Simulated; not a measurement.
SrCrO₃

```cif
data_structure
_symmetry_space_group_name_H-M 'P 1'
_symmetry_Int_Tables_number 1
_cell_length_a 3.8932
_cell_length_b 3.8932
_cell_length_c 3.8932
_cell_angle_alpha 90.000
_cell_angle_beta 90.000
_cell_angle_gamma 90.000
_cell_volume 59.01
loop_
_atom_site_label
_atom_site_type_symbol
_atom_site_fract_x
_atom_site_fract_y
_atom_site_fract_z
_atom_site_occupancy
Sr1 Sr 0.50000 0.50000 0.50000 1
Cr1 Cr 0.00000 0.00000 0.00000 1
O1 O 0.50000 0.00000 0.00000 1
O2 O 0.00000 0.50000 0.00000 1
O3 O 0.00000 0.00000 0.50000 1
```

Space group Pm-3m; a cell that goes back to a database of computed crystals (as listed there, or changed since), not necessarily the ambient phase; computed pressure about −10 GPa in this cell; spin-polarised.

All numbers below come from DFT r2SCAN, scalar-relativistic, plane waves, PAW.

In a PAW calculation such maps are meaningful between the atoms, not at the nuclei.

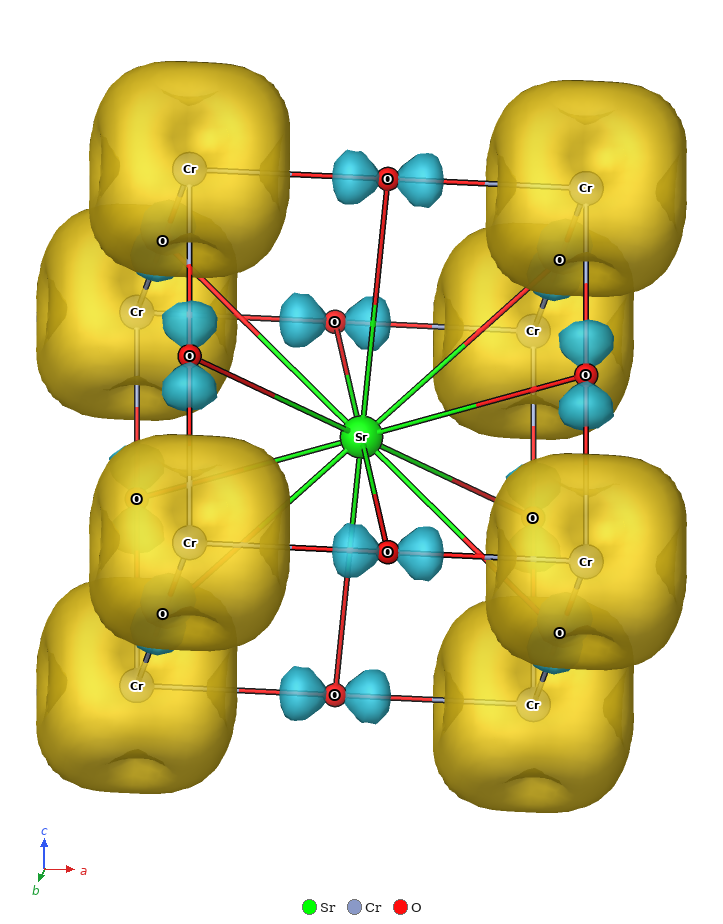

Figure 1. Isosurfaces of the magnetisation density (up minus down) at +0.05 (yellow) and −0.05 e/Å³ (cyan), seen at an oblique angle. Sticks mark near contacts.

Which atoms carry the moments, and with what signs?

The largest spin moments sit on Cr: +1.8 μB in one cell of 5 atoms: parallel main moments, as the calculation's own cell holds one site of this kind. The cell of the calculation (5 atoms) carries 2.0 μB of net spin moment.

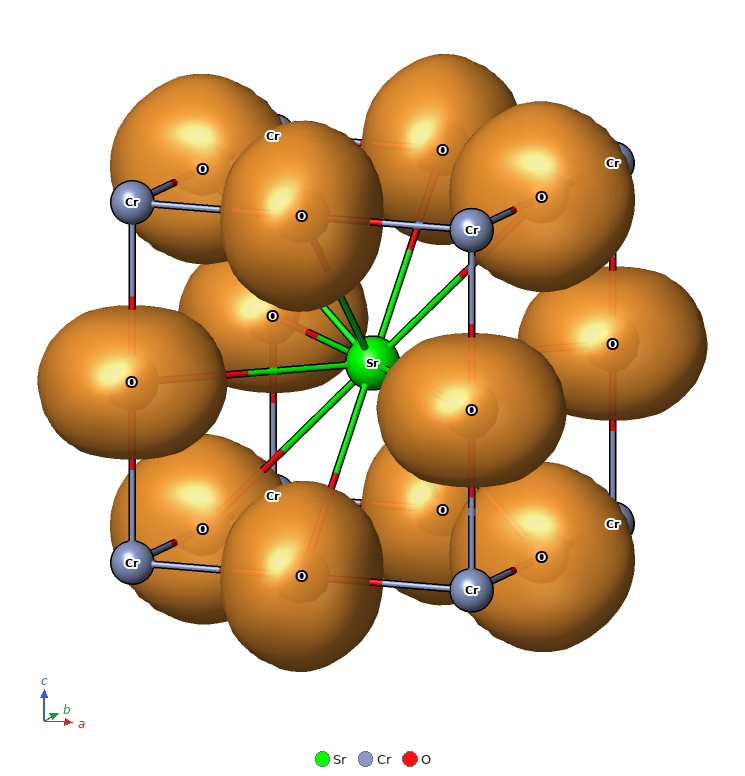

Figure 2. Isosurface of the ELF at 0.6 (orange), seen slightly off an axis. Core shells and regions of very low density are left out. Sticks mark near contacts.

Describe the localisation domains.

The surface consists of three regions wrapped around O (the valence shell of each), counted in one cell of 5 atoms. Regions shared between cells count once. Along the contacts the grid gives the following. Cr–O (1.95 Å): the ELF peaks at about 0.80 in the valence shell of O, 0.6 Å from its nucleus, and is about 0.20 at the midpoint: no shared electron pair shows on this line. Sr–O (2.75 Å): the ELF is about 0.05 at the midpoint (no shared electron pair shows on this line).

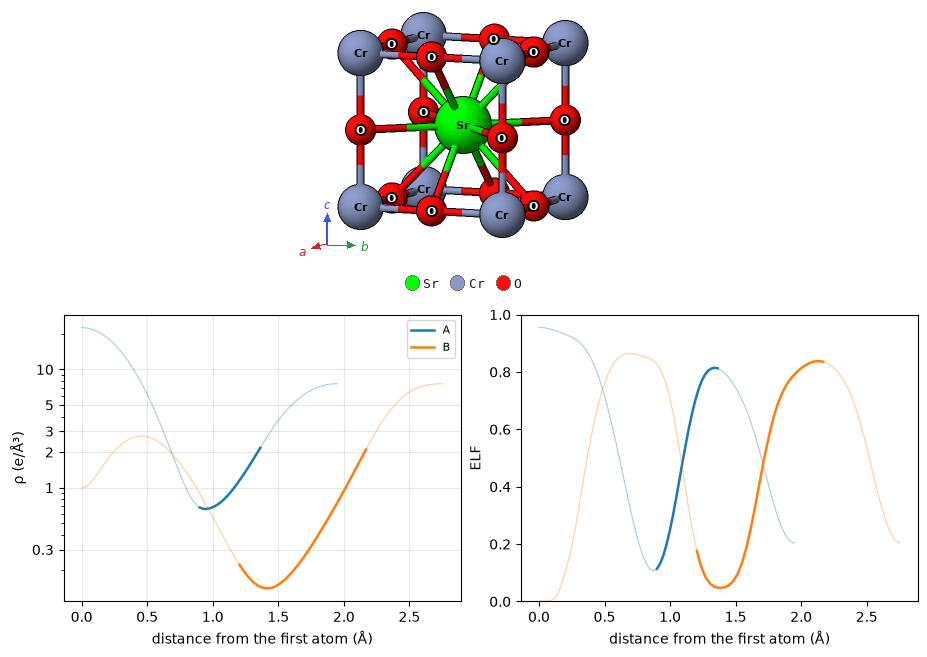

Figure 3. Valence electron density and electron localisation function along straight lines between neighbouring atoms. Thin, pale parts lie inside the atomic spheres. The structure is drawn too.

Which curve belongs to which contact (Cr–O and Sr–O)? The first atom named is at distance zero.

Curve A: Cr–O (1.95 Å): the density is about 0.67 e/Å³ at the midpoint; the ELF peaks at about 0.80 in the valence shell of O, 0.6 Å from its nucleus, and is about 0.20 at the midpoint; no localised pair shows between them. Curve B: Sr–O (2.75 Å): ρ is about 0.14 e/Å³ halfway; the ELF is about 0.05 at the midpoint (no shared electron pair shows on this line).

Does the calculation make it a metal, or give it a gap?

It has no gap at the Fermi level in this calculation; for some compounds with open d or f shells that is a failure of the functional, or of the magnetic order tried, and not a property.

The r2SCAN single point behind this (5 atoms in its input) needed 22 s (wall time) on one thread of Intel Xeon 6975P-C (Granite Rapids), with a peak memory of 0.63 GiB. The command was `dft run input.yaml --threads 1 --pin off --max-ram 2560MiB --backend cpu --events-out ev --progress --plain --runs-dir out`. The host was shared, and the program was a development build.
